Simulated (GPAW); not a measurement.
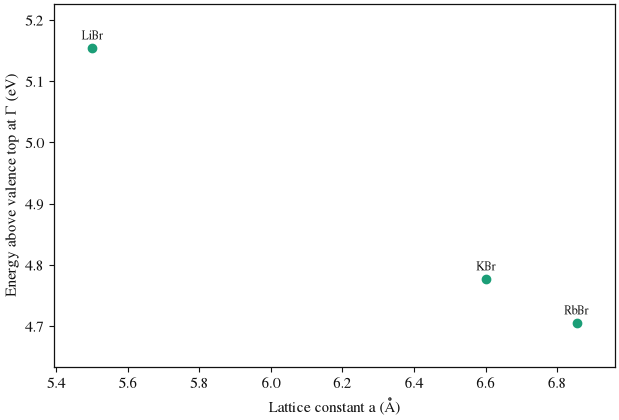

Lowest conduction level at Γ, counted from the valence-band top at Γ, for three rocksalt crystals against the lattice constant, each in its database cell. All by GPAW with RPBE, without spin-orbit coupling, no moments; potentials: the program's PAW data sets (release 1.2.1) made for this functional.

> How does the value at Γ change from Li to Rb?

LiBr 5.15, KBr 4.78 and RbBr 4.71 eV: it falls by 0.45 eV overall, and KBr and RbBr lie too close to rank.

| compound | a (Å) | k mesh | Γ (eV) |
| --- | --- | --- | --- |
| LiBr | 5.501 | 8×8×8 | 5.15 |
| KBr | 6.600 | 7×7×7 | 4.78 |
| RbBr | 6.854 | 4×4×4 | 4.71 |

Spin-orbit coupling is left out, which matters for Br. LDA, GGA and most meta-GGA functionals understate gaps. RbBr: the k mesh is coarse. The cells aren't all at rest for this functional, so they lie at different pressures.

Timing: 3 timed runs behind this (inputs of 2 atoms) took 4.9 to 53 s of wall time each, on one thread of various Arm Neoverse and Intel Xeon processors. The hosts were shared, so the times are rough.
